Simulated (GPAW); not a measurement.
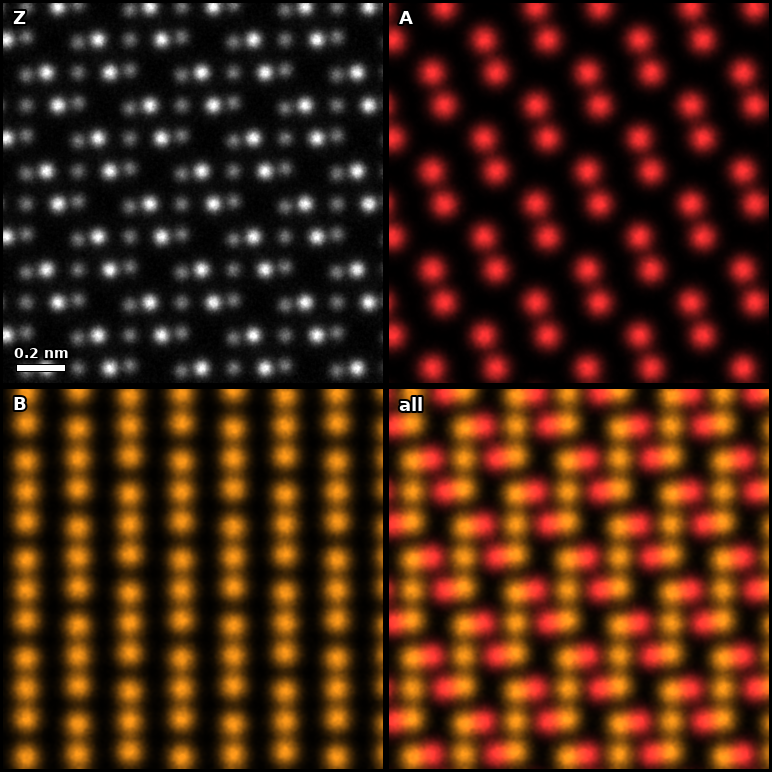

Al2O3 (R-3c, No. 167) along [100]. Panel Z: The image is simulated as a sum over atoms of Z^1.7, blurred by a 0.50 Å probe (no channelling). The probe carries 25 % of its weight in a tail 2.5 times as wide. Shot noise was added. The other panels are simulated element maps (the number of atoms of one element along the beam, blurred by 0.9 Å, with counting noise; each on its own scale, no channelling); the last overlays them. Model: an entry of the Crystallography Open Database, as set up for an electronic-structure calculation.

```cif
data_structure
_symmetry_space_group_name_H-M 'R-3c:H'
_symmetry_Int_Tables_number 167
_cell_length_a 4.7605
_cell_length_b 4.7605
_cell_length_c 12.9956
_cell_angle_alpha 90.000
_cell_angle_beta 90.000
_cell_angle_gamma 120.000
_cell_volume 255.05
loop_
_atom_site_label
_atom_site_type_symbol
_atom_site_symmetry_multiplicity
_atom_site_Wyckoff_symbol
_atom_site_fract_x
_atom_site_fract_y
_atom_site_fract_z
_atom_site_occupancy
Al1 Al 12 c 0.66667 0.33333 0.18549 1
O1 O 18 e 0.97335 0.64001 0.08333 1
```

Which element does each lettered map show?

A: Al, B: O. The projected cell (4.12 × 4.54 Å, 108°) holds 10 columns: 6 of O and 4 of Al. No column is shared by two of the mapped elements.

Cost: the PBE single point behind this (10 atoms in its input) needed 8.4 min (wall time) on one thread of Intel Xeon at 2.5 GHz (Skylake/Cascade Lake). The host was shared with other jobs.
